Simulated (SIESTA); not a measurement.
## A series of single points on Al2O3

System: Al2O3 (5 atoms in the cell).
Method: Kohn-Sham DFT of a periodic cell, PBEsol, PseudoDojo 0.4 standard, converted to PSML, no spin polarisation (SIESTA 5.4.2).

The 7 runs differ only in the geometry, by an even scaling of the cell at fixed fractional positions. The structure derives from a Materials Project entry.

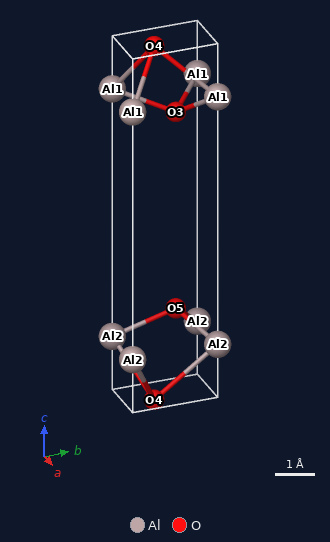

Figure 1. The structure of run 4 (ball-and-stick view of the cell of the calculation, seen slightly off an axis; atoms are numbered from 1 in the order of the input). An atom can appear more than once, as a periodic image.

### Input of run 4
```
SystemName                      Al2O3
SystemLabel                     Al2O3
NumberOfSpecies                 2
NumberOfAtoms                   5
%block ChemicalSpeciesLabel
  1  13 Al
  2   8 O
%endblock ChemicalSpeciesLabel

LatticeConstant                 1.0 Ang
%block LatticeVectors
     2.8843249483     0.0000000000     0.0000000000
    -1.4421624742     2.4978986780     0.0000000000
     0.0000000000     0.0000000000     9.3367544600
%endblock LatticeVectors
AtomicCoordinatesFormat         Fractional
%block AtomicCoordinatesAndAtomicSpecies
     0.0000000000     0.0000000000     0.8500076700  1  Al
     0.0000000000     0.0000000000     0.1499923300  1  Al
     0.3333333333     0.6666666667     0.7776830800  2  O
     0.6666666667     0.3333333333     0.0000000000  2  O
     0.3333333333     0.6666666667     0.2223169200  2  O
%endblock AtomicCoordinatesAndAtomicSpecies

%block kgrid.MonkhorstPack
    8   0   0  0.0
    0   8   0  0.0
    0   0   2  0.0
%endblock kgrid.MonkhorstPack
XC.Functional                   GGA
XC.Authors                      PBEsol
PAO.BasisSize                   DZP
PAO.EnergyShift                 0.003 Ry
Mesh.Cutoff                     800 Ry
OccupationFunction              FD
ElectronicTemperature           0.05 eV
MaxSCFIterations                120
SCF.MustConverge                false
SCF.Mixer.Method                Pulay
SCF.Mixer.Weight                0.25
SCF.Mixer.History               8
SCF.DM.Tolerance                5.0e-05
SCF.H.Tolerance                 1.0e-03 eV
WriteForces                     true
Charge.Mulliken                 end
```

Command:
```bash
siesta Al2O3.fdf > Al2O3.out 2>&1
```

Lattice vectors (Å) and fractional positions of run 4:
```
   2.884325    0.000000    0.000000
  -1.442162    2.497899    0.000000
   0.000000    0.000000    9.336754
Al  0.000000  0.000000  0.850008
Al  0.000000  0.000000  0.149992
O   0.333333  0.666667  0.777683
O   0.666667  0.333333  0.000000
O   0.333333  0.666667  0.222317
```

Run 3 differs from it as follows:
```diff
-     2.8843249483     0.0000000000     0.0000000000
-    -1.4421624742     2.4978986780     0.0000000000
-     0.0000000000     0.0000000000     9.3367544600
+     2.8649664795     0.0000000000     0.0000000000
+    -1.4324832398     2.4811337522     0.0000000000
+     0.0000000000     0.0000000000     9.2740897903
```

### Results, with one run withheld

| run | volume per atom (Å³) | free energy per atom, from the lowest run given (meV) | pressure (GPa) | gap on the mesh (eV) |
| --- | --- | --- | --- | --- |
| 1 | 12.647 | 15.82 | 8.28 | 5.31 |
| 2 | 12.916 | 5.01 | 4.68 | 5.12 |
| 3 | 13.185 | ? | ? | ? |
| 4 | 13.454 | 0.00 | −1.46 | 4.76 |
| 5 | 13.723 | 4.70 | −4.08 | 4.59 |
| 6 | 13.992 | 13.57 | −6.43 | 4.43 |
| 7 | 14.261 | 26.20 | −8.55 | 4.27 |

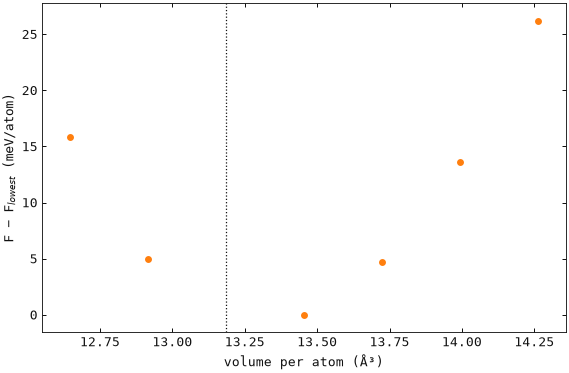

Figure 2. Free energy per atom of the runs given; the dotted line marks run 3.

What should run 3 give?

A cubic polynomial in V^(−2/3) (the Birch–Murnaghan form), fitted to the 6 runs given, misses them by under 0.01 meV per atom. With x = V^(−2/3) − 0.17656 Å⁻², it reads F = 0.24858 − 1233 x + 4.2407e+05 x² + 2.7147e+05 x³ (meV per atom). At run 3 it gives −0.07 meV per atom, and the run itself gives −0.09. The slope of the fit gives a pressure −dF/dV of 1.44 GPa there, and the run prints 1.45 GPa. The fit has its minimum at 13.315 Å³ per atom, where V d²F/dV² gives 144 GPa. Cell shape and fractional positions are held, so this is the stiffness under even scaling; the relaxed bulk modulus wasn't computed and can be far lower in a crystal of layers, chains or molecules like this one. The gap on the mesh goes, without turning, from 5.31 eV in run 1 to 4.27 eV in run 7; run 3 has 4.94 eV. These are gaps of this functional on this mesh, which can miss the band edges; they aren't the measured gap.

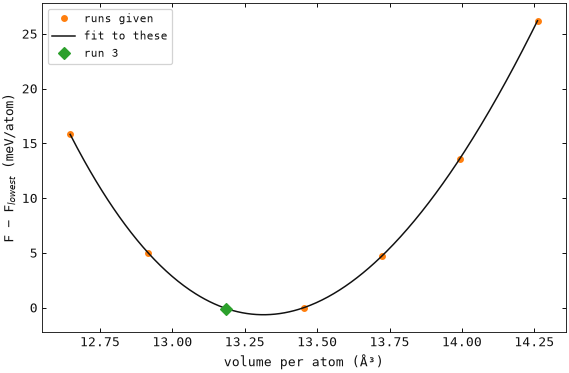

Figure 3. The fit and the withheld run.

### Some lines of the output (run 3)
```
[...]
outcell: Cell volume (Ang**3)        :     65.9236
stepf: Fermi-Dirac step function
siesta: Etot    =     -1473.870624
siesta: FreeEng =     -1473.870624
        iscf     Eharris(eV)        E_KS(eV)     FreeEng(eV)     dDmax    Ef(eV) dHmax(eV)
siesta: E_KS(eV) =            -1478.5940
siesta: E_KS - E_eggbox =     -1478.5940
siesta: Etot    =     -1478.594036
siesta: FreeEng =     -1478.594036
siesta:         Fermi =      -6.399361
siesta: Cell volume =         65.923616 Ang**3
    Orbital volume contribution        =           4.490410 eV
```

Notes: Points of doubt noted for this run: mulliken charges mean little with such far-reaching orbitals. With a small basis of atomic orbitals these values can differ much from converged plane-wave results.

Run times: 7 timed runs behind this (PBEsol single point; inputs of 5 atoms) needed 2.4 to 2.9 min of wall time each (median 2.7 min), on one thread of Arm Neoverse V1. The hosts were shared with other jobs, which can slow a run.
